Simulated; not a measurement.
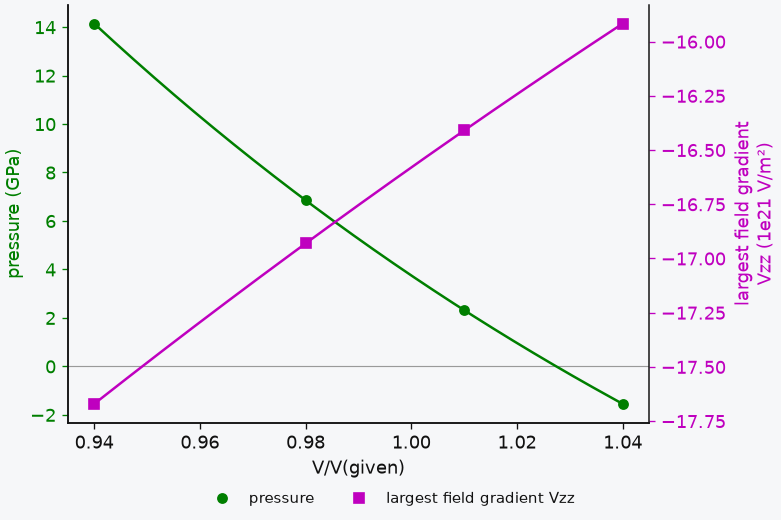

The plot gives the computed pressure and largest field gradient Vzz against V/V(given) for WSe₂, space group P6_3/mmc (No. 194).

Cell as given: a = 3.290 Å, b = 3.290 Å, c = 12.970 Å, α = 90.00°, β = 90.00°, γ = 120.00°; 6 atoms.

Method: periodic Kohn-Sham DFT of a crystal at fixed atoms, scaled to the stated factor times the given cell; pressure positive in compression. Level: PBE.

method all-electron PAW; relativity scalar; k mesh 11×11×3; occupations Fermi–Dirac; smearing width 0.08 eV; nucleus Gaussian.

V(given) is 20.26 Å³/atom.

Give the values behind the plot as a table.

| V/V(given) | pressure (GPa) | largest field gradient Vzz (1e21 V/m²) |
| --- | --- | --- |
| 0.94 | 14.1 | −17.671 |
| 0.98 | 6.9 | −16.931 |
| 1.01 | 2.3 | −16.410 |
| 1.04 | −1.6 | −15.917 |

Limits of the calculation: field gradient without spin-orbit coupling on heavy atoms; no spin-orbit coupling on heavy atoms; shape and atomic fractions are frozen while scaling, which makes layered, chain and framework solids too stiff.

Timing: 4 timed runs behind this (inputs of 6 atoms) took 21 to 22 s of wall time each, on 2 threads of Intel Xeon Platinum 8488C (Sapphire Rapids). Launch command: `dft run input.yaml --threads 2 --pin off --max-ram 6144MiB --backend cpu --events-out ev --progress --plain --runs-dir out`. The hosts were shared with other jobs. The program was a development build.
